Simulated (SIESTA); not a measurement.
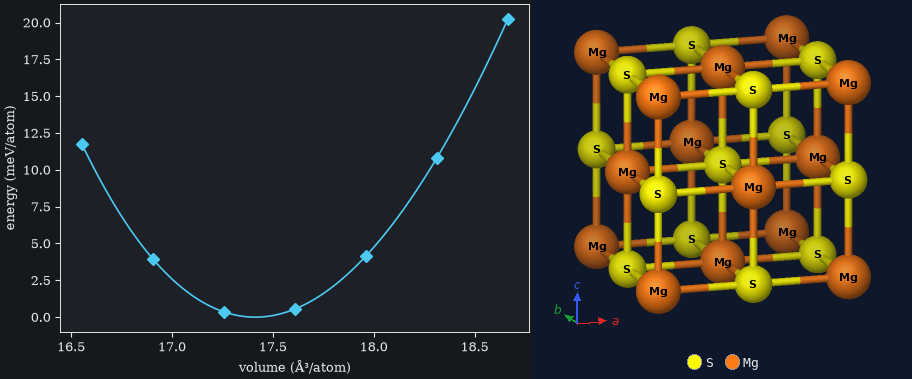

The picture above shows the energy against volume for MgS, space group Fm-3m (No. 225). The conventional cell is drawn beside the plot.

Starting cell:
```xyz
2
Lattice="0.0000 2.6016 2.6016 2.6016 0.0000 2.6016 2.6016 2.6016 0.0000" Properties=species:S:1:pos:R:3 pbc="T T T"
S     2.6016    2.6016    2.6016
Mg    0.0000    0.0000    0.0000
```

How it was computed, with SIESTA 5.4.2: DFT in numerical atomic orbitals with pseudopotentials, no spin polarisation; energies at scaled volumes of the given cell, shape and fractions fixed, counted from the fit's minimum, third-order Birch-Murnaghan fit. Level: LDA.

```tsv
setting	value
k mesh	9×9×9
occupations	Fermi–Dirac
smearing width	0.05 eV
potentials	PseudoDojo 0.4 standard, converted to PSML, two zetas on semicore shells
program settings	basis DZP, mesh cutoff 800 Ry
```

This calculation gives: equilibrium volume 17.41 Å³/atom and bulk modulus 81.3 GPa.

Now Mg is replaced by Zr on all its sites, which gives ZrS in the same structure. What happens?

The equilibrium volume falls from 17.41 to 17.19 Å³/atom (−1.3 %) and the bulk modulus rises from 81.3 to 152.8 GPa (+88 %).

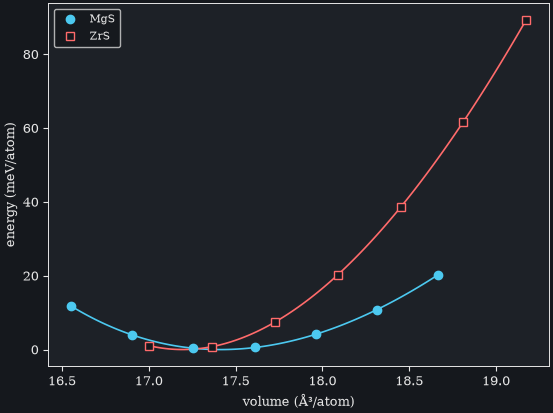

The two results together.

For both, limits of the calculation: mulliken charges mean little with such far-reaching orbitals.

V0 and the bulk modulus come from third-order Birch–Murnaghan fits.

Run times: of two timed runs behind this (LDA equation of state; inputs of 2 atoms), the shorter took 2.3 min of wall time and the longer 6.4 min, on one thread of Arm Neoverse V1 or Arm Neoverse V2. The hosts were shared with other jobs, which can slow a run.
